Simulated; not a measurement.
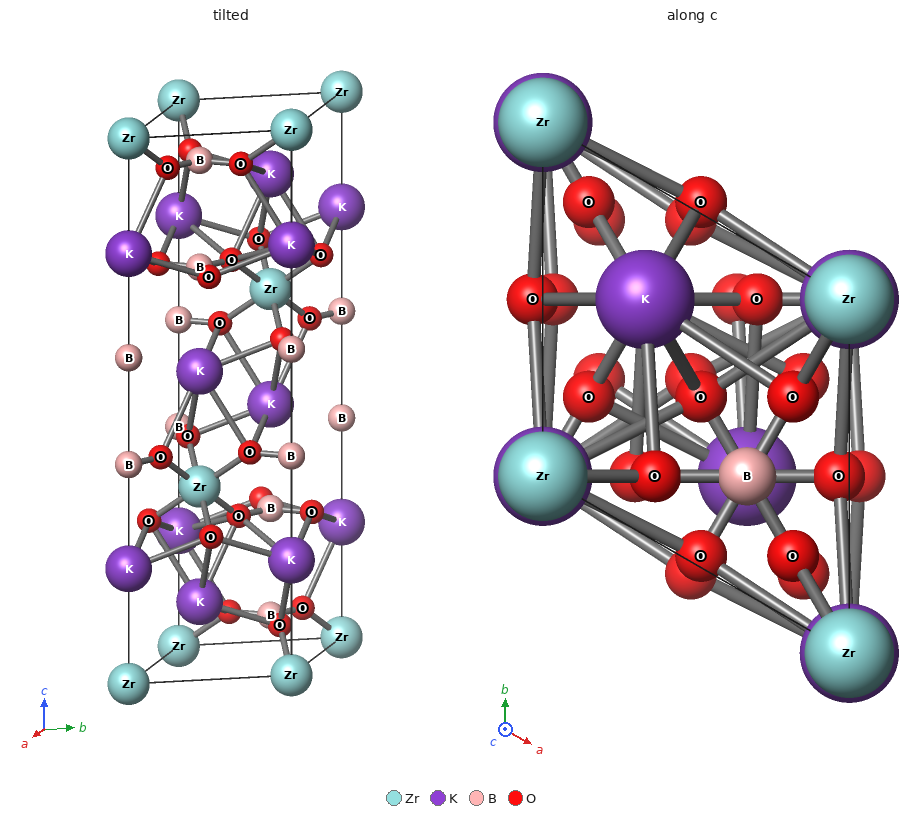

The image is a ball-and-stick drawing of a crystal, viewed slightly off an axis and along the c axis. One conventional unit cell is framed, with atoms on its boundary repeated. Cell: a = 5.33 Å, b = 5.33 Å, c = 17.97 Å, α = 90.00°, β = 90.00°, γ = 120.00°.

Starting structure: a structure as deposited in the Crystallography Open Database, scaled to 99.2 % of the listed volume. It is drawn as it came out of a relaxation with DFT, PAW plane waves, PBE.

### What is this?

Formula: K₂ZrB₂O₆. Its lattice is rhombohedral (trigonal R), its space group R-3m (No. 166). The cell comprises 3 formula units: 6 K, 3 Zr, 6 B, 18 O. The coordination shell of Zr holds six O in an octahedral arrangement at about 2.1 Å. Around each K lie nine O at about 2.8 to 3.1 Å. The coordination shell of B holds three O in a trigonal planar arrangement at about 1.4 Å. Each O has three K, one B and one Zr (about 2.8 to 3.1 Å to K, 1.4 Å to B, 2.1 Å to Zr). With all bonds counted the structure is a three-dimensional framework. Leaving out the bonds to K, what remains is ZrB2O6 layers parallel to (001).

Results below were computed with DFT, PAW plane waves, PBE; the settings were plane waves up to 420 eV, k-points about 0.28 Å⁻¹ apart, Fermi-Dirac smearing of 0.048 eV, no spin polarisation.

### What is the electronic character?

An insulator at this level, with a gap of 3.54 eV on the k-mesh.

### List the Bader charges.

K +0.85 e; Zr +2.65 e; B +2.34 e; O -1.50 e.

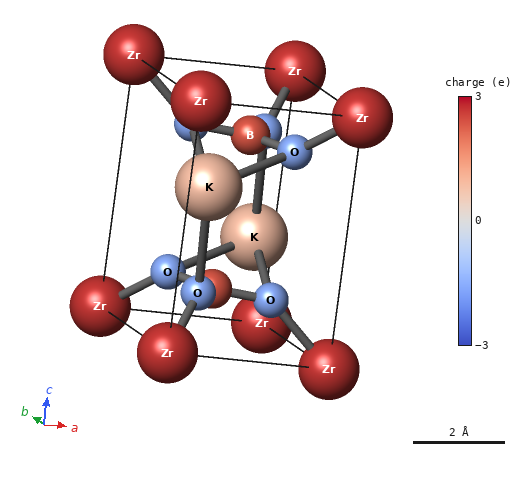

The atoms coloured by those charges. The run's cell of 11 atoms is drawn, so axes and origin can differ from the first picture.

### Is the structure in equilibrium?

Yes. All forces vanish to within 0.01 eV/Å. The pressure is 0.0 GPa, close to zero.

The run behind this (11 atoms in its input) took 3.1 min of wall time on 2 threads (processor not recorded). The command was `dft run input.yaml --threads 2 --pin off --max-ram 2560MiB --backend cpu --events-out ev --progress --plain --runs-dir out`. The program was a development build.
